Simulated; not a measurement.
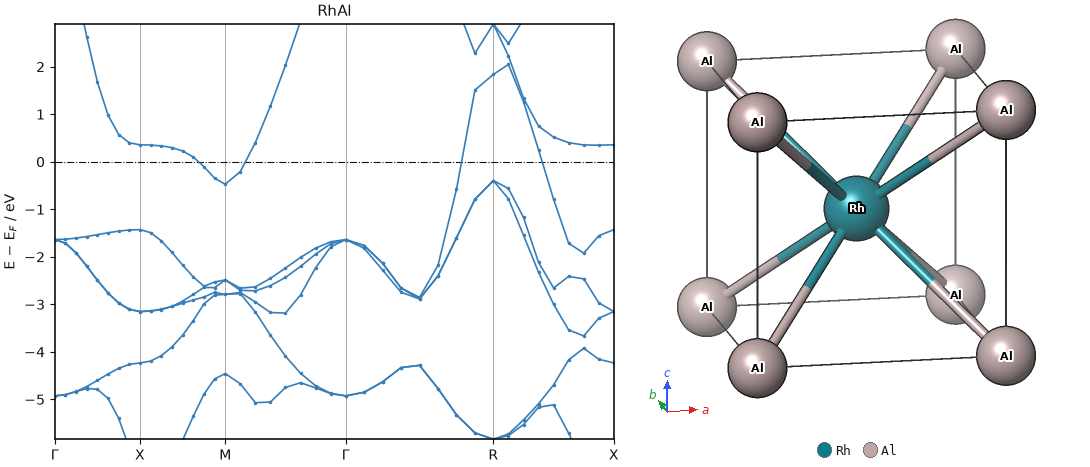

Write a caption that states what the plot shows.

Band structure of CsCl-type RhAl, space group Pm-3m (No. 221), 2 atoms in the cell (cubic a = 2.977 Å), beside the structure. Computed with an electronic-structure code: PBEsol, all-electron LAPW, no spin polarisation, no spin-orbit coupling, 9×9×9 k mesh, Fermi-Dirac smearing of 0.05 eV. Energies are counted from the Fermi level.

A metal: 2 bands cross the Fermi level along this path. Bands cross the Fermi level on X–M, M–Γ, Γ–R and R–X, and not on Γ–X. At X the nearest levels lie 1.43 eV below and 0.36 eV above the Fermi level.

The cell comes from a database of computed structures, and whether it is the stable form of this composition wasn't checked. Bands are joined in order of energy, so crossings between the computed points show as kinks or gaps.

Timing: the PBEsol band structure behind this (2 atoms in its input) took 9.6 s of wall time on one thread of Arm Neoverse V2, with a peak memory of 0.28 GiB. The host was shared with other jobs. The program was a development build.
